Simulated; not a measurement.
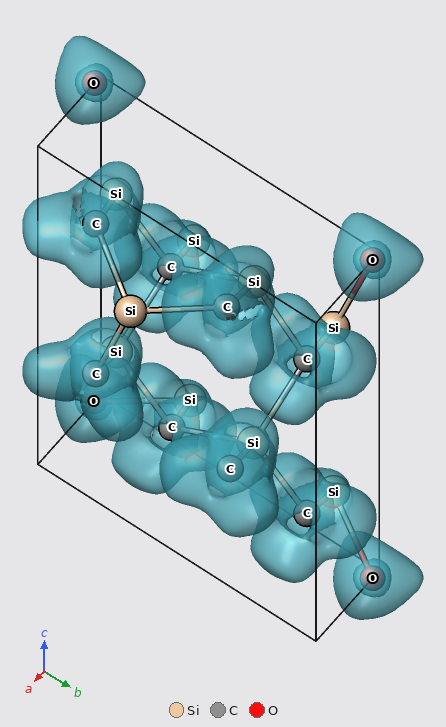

Figure. Si₈C₈O (cell with a defect). Isosurface of the electron localisation function at 0.7 (cyan), seen slightly off an axis. Only the valence region is drawn (cores and ρ < 0.01 e/Å³ removed). Sticks mark near contacts.

Theory: DFT PBE, scalar-relativistic, plane waves, PAW.

In a PAW calculation such maps are meaningful between the atoms, not at the nuclei.

```xyz
17
Lattice="0.0000 0.0000 5.0743 -3.0919 5.3554 0.0000 -3.0919 -5.3554 0.0000" Properties=species:S:1:pos:R:3 pbc="T T T"
Si   -1.5598   -0.9006    2.5294
Si   -3.0919    1.7852    2.6534
Si   -3.0919   -3.5543    2.5294
Si   -4.6241   -0.9006    2.5294
Si   -3.0919    3.6247    0.0518
Si   -1.4988    0.8653    0.0518
Si   -4.6851    0.8653    0.0518
Si   -3.0919   -1.7852    0.0069
C    -1.6359   -0.9445    4.3749
C    -3.0919    1.7852    4.5186
C    -3.0919   -3.4664    4.3749
C    -4.5480   -0.9445    4.3749
C    -3.0919    3.5195    1.9763
C    -1.5899    0.9179    1.9763
C    -4.5939    0.9179    1.9763
C    -3.0919   -1.7852    1.8625
O     0.0000    0.0000    0.5273
```

Question: What do the ELF domains correspond to?

Answer: The surface consists of eight regions on C in which the atom's valence shell and bonds are merged and one region on O in which the atom's valence shell and bonds are merged, counted in one cell of 17 atoms. Regions shared between cells count once. Profiles from the grid: Si–O (1.79 Å): the ELF peaks at about 0.85 between the atoms. Si–C (1.82 Å): the ELF peaks at about 0.90 between the atoms.

The PBE relaxation behind this (17 atoms in its input) took 25 s of wall time on 4 threads of Arm Neoverse V1, with a peak memory of 0.53 GiB. The command was `dft run input.yaml --threads 4 --pin off --max-ram 8192MiB --backend cpu --events-out ev --progress --plain --runs-dir out`. The host was shared with other jobs. The program was a development build.
